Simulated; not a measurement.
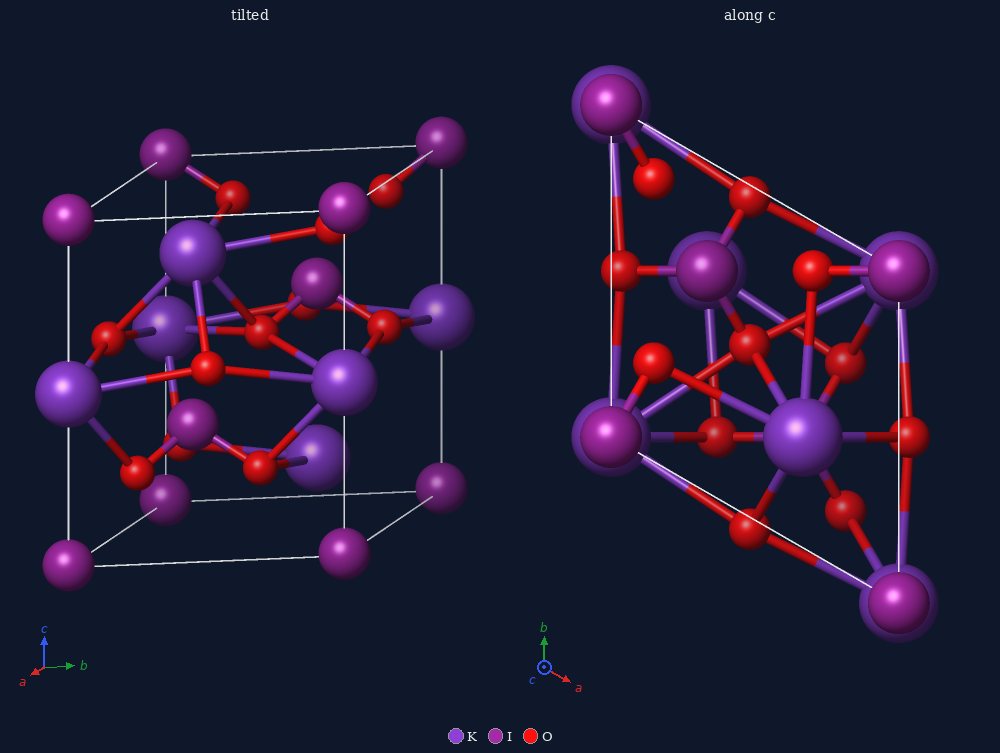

View slightly off an axis and along the c axis, drawn as a ball-and-stick model. The conventional unit cell is drawn as a box. Cell: a = 6.24 Å, b = 6.24 Å, c = 7.95 Å, α = 90.00°, β = 90.00°, γ = 120.00°.

Origin of the cell: a structure listed in the Materials Project. Earlier steps of the study may have refined or changed the cell and positions. It was the input of a calculation with the program.

Explain the picture.

Answer. The structure is one of KIO$_{3}$. Space group R3m (No. 160), lattice rhombohedral (trigonal R). In the cell are 3 K, 3 I, 9 O, which makes 3 formula units. By contacts within bonding range, the coordination numbers are K 9, I 3 and O 4.

Electronic-structure method: DFT r2SCAN, scalar-relativistic, plane waves, PAW. Parameters: 500 eV cutoff, k-points about 0.23 Å⁻¹ apart, Gaussian smearing of 0.02 eV, no spin polarisation.

Does it come out as a metal, or with a gap?

Answer. A semiconductor at this level, with a gap of 2.93 eV, direct.

What charge does Bader's analysis assign to each element?

Answer. K +0.89 e; I +2.68 e; O -1.19 e.

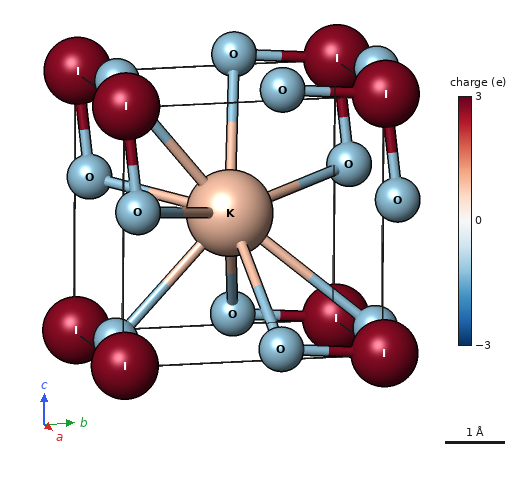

The atoms coloured by those charges. The run's cell of 5 atoms is drawn, so axes and origin can differ from the first picture.

Is the structure in equilibrium?

Answer. Yes. All forces vanish to within 0.01 eV/Å. The pressure is 0.0 GPa, close to zero.

Time and hardware: the r2SCAN single point behind this (5 atoms in its input) took 2 min of wall time on one thread of Arm Neoverse V2. Launch command: `dft run input.yaml --threads 1 --pin off --max-ram 2560MiB --backend cpu --events-out ev --progress --plain --runs-dir out`. The host was shared, so the time is rough. The program was a development build.
